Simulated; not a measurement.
## Electronic structure of BaZnCO3F2 in real space

```cif
data_structure
_symmetry_space_group_name_H-M 'P 1'
_symmetry_Int_Tables_number 1
_cell_length_a 4.9031
_cell_length_b 4.9031
_cell_length_c 10.1234
_cell_angle_alpha 90.000
_cell_angle_beta 90.000
_cell_angle_gamma 120.000
_cell_volume 210.77
loop_
_atom_site_label
_atom_site_type_symbol
_atom_site_fract_x
_atom_site_fract_y
_atom_site_fract_z
_atom_site_occupancy
Ba1 Ba 0.00000 0.00000 0.00000 1
Ba2 Ba 0.00000 0.00000 0.50000 1
Zn1 Zn 0.33333 0.66667 0.25000 1
Zn2 Zn 0.66667 0.33333 0.75000 1
C1 C 0.66667 0.33333 0.25000 1
C2 C 0.33333 0.66667 0.75000 1
O1 O 0.62096 0.72422 0.75000 1
O2 O 0.89674 0.62096 0.25000 1
O3 O 0.10326 0.37904 0.75000 1
O4 O 0.37904 0.27578 0.25000 1
O5 O 0.27578 0.89674 0.75000 1
O6 O 0.72422 0.10326 0.25000 1
F1 F 0.66667 0.33333 0.95200 1
F2 F 0.33333 0.66667 0.45200 1
F3 F 0.66667 0.33333 0.54800 1
F4 F 0.33333 0.66667 0.04800 1
```

Space group P6₃/m; a cell that goes back to a database of computed crystals (as listed there, or changed since), not necessarily the ambient phase; started from the database structure prototype, which need not be the ambient phase.

All numbers below come from DFT, PBE, plane waves, PAW.

In a PAW calculation such maps are meaningful between the atoms, not at the nuclei.

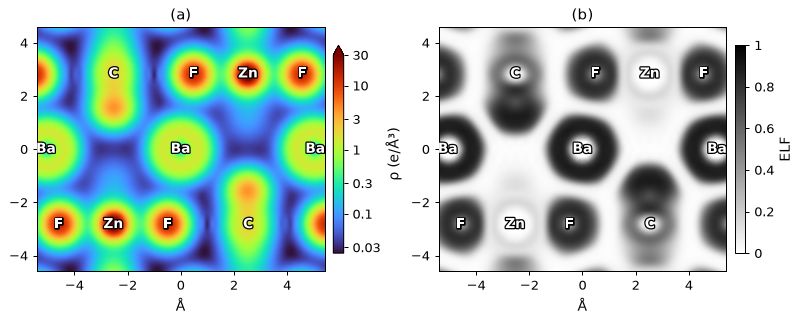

Figure 1. (a) valence electron density; (b) ELF on the (110) plane of the conventional cell.

Question: What do the fields say about this system?

Answer: The section cuts through Ba, Zn, C and F sites. Atoms just off the plane (O, 0.4 Å away) can leave unmarked features too. Zn–F (2.04 Å): ρ is about 0.47 e/Å³ halfway; the ELF peaks at about 0.80 in the valence shell of F, 0.6 Å from its nucleus, and is about 0.15 at the midpoint: no localised pair shows between them. Ba–F (2.87 Å): the density is about 0.15 e/Å³ at the midpoint, with its minimum of 0.13 e/Å³ about 1.6 Å from Ba; the ELF is about 0.10 at the midpoint (a largely ionic contact). Between the atoms the lowest density in this plane is 0.02 e/Å³. The features right at Ba lie inside the PAW spheres, where the map follows smoothed inner orbitals and isn't to be read closely.

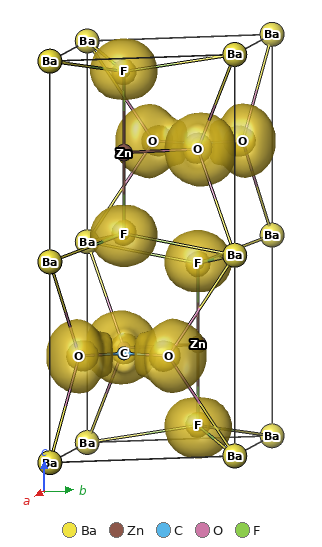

Figure 2. Isosurface of the electron localisation function at 0.7 (yellow), seen slightly off an axis. Core shells and regions of very low density are left out. Sticks mark near contacts.

Question: Where are the electrons localised?

Answer: The ELF exceeds this value in six regions on O in which the atom's valence shell and bonds are merged and four regions wrapped around F (the valence shell of each), counted in one cell of 16 atoms. Any copies at cell faces, edges or corners count once. Profiles from the grid: C–O (1.29 Å): the ELF peaks at about 0.90 between the atoms (inside overlapping PAW spheres, so only a guide): a shared but strongly polarised pair. Zn–O (2.04 Å): the ELF peaks at about 0.85 in the valence shell of O, 0.6 Å from its nucleus, and is about 0.20 at the midpoint (no shared electron pair shows on this line).

Question: Metal or insulator at this level of theory?

Answer: It is gapped, with a Kohn–Sham gap of 4.8 eV at the computed k-points, an upper bound to the gap of this method.

Time and hardware: the PBE relaxation behind this (16 atoms in its input) took 28 s (wall time) on one NVIDIA H100 GPU, with 2 threads of AMD EPYC 7R13 (Zen 3). The host was shared with other jobs. The program was a development build.
